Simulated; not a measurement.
The coordinates of a crystal:

```cif
data_structure
_symmetry_space_group_name_H-M 'F m -3 m'
_symmetry_Int_Tables_number 225
_cell_length_a 3.5185
_cell_length_b 3.5185
_cell_length_c 3.5185
_cell_angle_alpha 90.000
_cell_angle_beta 90.000
_cell_angle_gamma 90.000
_cell_volume 43.56
loop_
_atom_site_label
_atom_site_type_symbol
_atom_site_symmetry_multiplicity
_atom_site_Wyckoff_symbol
_atom_site_fract_x
_atom_site_fract_y
_atom_site_fract_z
_atom_site_occupancy
Ni1 Ni 4 a 0.00000 0.00000 0.00000 1
```

Q: What does this file describe?

A: The element is nickel. It is face-centred cubic, space group Fm-3m (No. 225). Prototype: face-centred cubic (Cu type). The cell holds four atoms. The neighbours of Ni are twelve Ni in a cuboctahedral arrangement at 2.49 Å. The bonds build a three-dimensional framework.

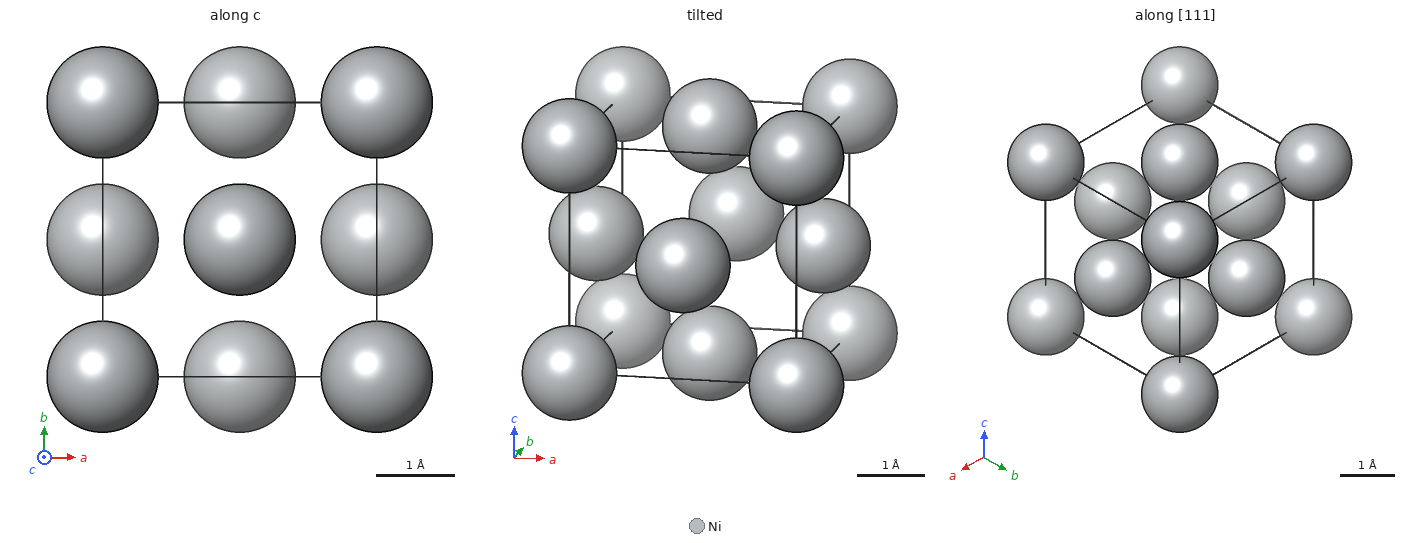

This spheres-only model is shown along the c axis, slightly off an axis and along [111]. Thin lines show the conventional unit cell, with boundary atoms drawn in all their periodic places.

Source of the structure: a structure as deposited in the Crystallography Open Database. Earlier steps of the study may have refined or changed the cell and positions. It went into a calculation with the program.

At this level of theory the cell isn't at rest (stretched, at -17 GPa), so its distances can differ from those at equilibrium, the more so the softer the solid.

Time and hardware: a run of the LDA single point behind this took 26 s on one thread of Arm Neoverse V1, with a peak memory of 0.35 GiB. The command was `dft run input.yaml --threads 1 --pin off --max-ram 2560MiB --backend cpu --events-out ev --progress --plain --runs-dir out`. The host was shared, so the time is rough. The program was a development build.
